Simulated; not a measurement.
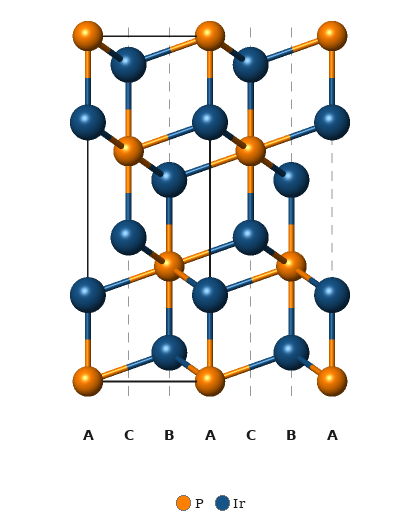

Projection along an edge of the hexagonal mesh, stacking direction [111] upwards. The dashed lines mark the three columns A (0, 0), B (1/3, 2/3) and C (2/3, 1/3). The box is the hexagonal cell of the face-centred cubic lattice. The sequence starts with the first layer at or above the cell's origin.

System PIr₂; source of the atomic positions: coordinates from a relaxation with DFT PBEsol, scalar-relativistic, plane waves, PAW.

Q: Read off the stacking sequence over one period.

A: P(A) – Ir(B) – Ir(A) – P(B) – Ir(C) – Ir(B) – P(C) – Ir(A) – Ir(C) (nine layers in 9.58 Å).

Q: How are the P layers alone stacked?

A: P layers alone: ABC, the cubic close-packed type.

Q: Which positions between or in the P layers do the other atoms fill?

A: Ir: six tetrahedral sites (per hexagonal cell).

Timing: the PBEsol elastic-constant run behind this (3 atoms in its input) took 2 min of wall time on one thread of Intel Xeon Platinum 8375C (Ice Lake), with a peak memory of 0.69 GiB. The host was shared with other jobs. The program was a development build.
